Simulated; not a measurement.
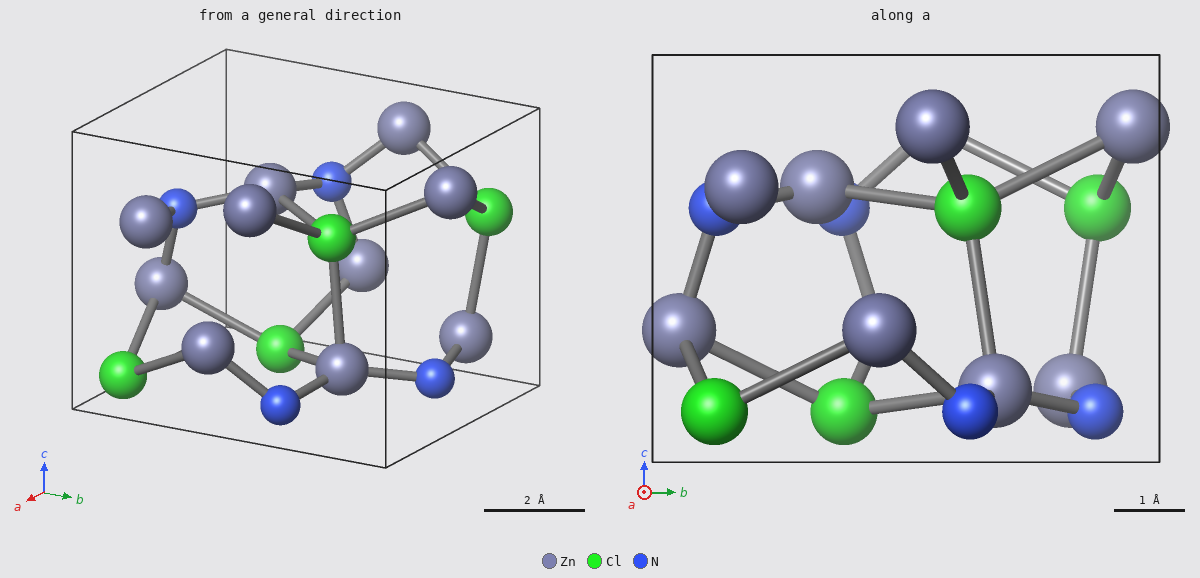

A ball-and-stick rendering, viewed from a general direction and along the a axis. The parallelepiped is the conventional unit cell.

Lattice: a = 6.09 Å, b = 7.34 Å, c = 5.89 Å, α = 90.00°, β = 90.00°, γ = 90.00°.

The bonds drawn are Cl–Zn up to 2.91 Å, N–Zn up to 2.37 Å (cut-off distances).

> What composition does the cell have?

Zn₂NCl. The cell holds 8 Zn, 4 N, 4 Cl, counting shared atoms by their share.

> Which of the 230 space groups is it?

Pna2_1 (No. 33), with Zn on 4a, Zn on 4a, Cl on 4a and N on 4a.

> What are the neighbours of Cl?

Each Cl has four Zn in a distorted tetrahedral arrangement at about 2.5 to 2.7 Å.

> Describe the connectivity.

The bonds build a three-dimensional framework.

The model is a structure as deposited in the Crystallography Open Database, scaled to 97.7 % of the listed volume; its atoms and cell weren't optimised. It was run through an electronic-structure code as a DFT input.

Time and hardware: the run behind this (16 atoms in its input) needed 2.8 min of wall time on one thread (processor not recorded). The program was a development build.
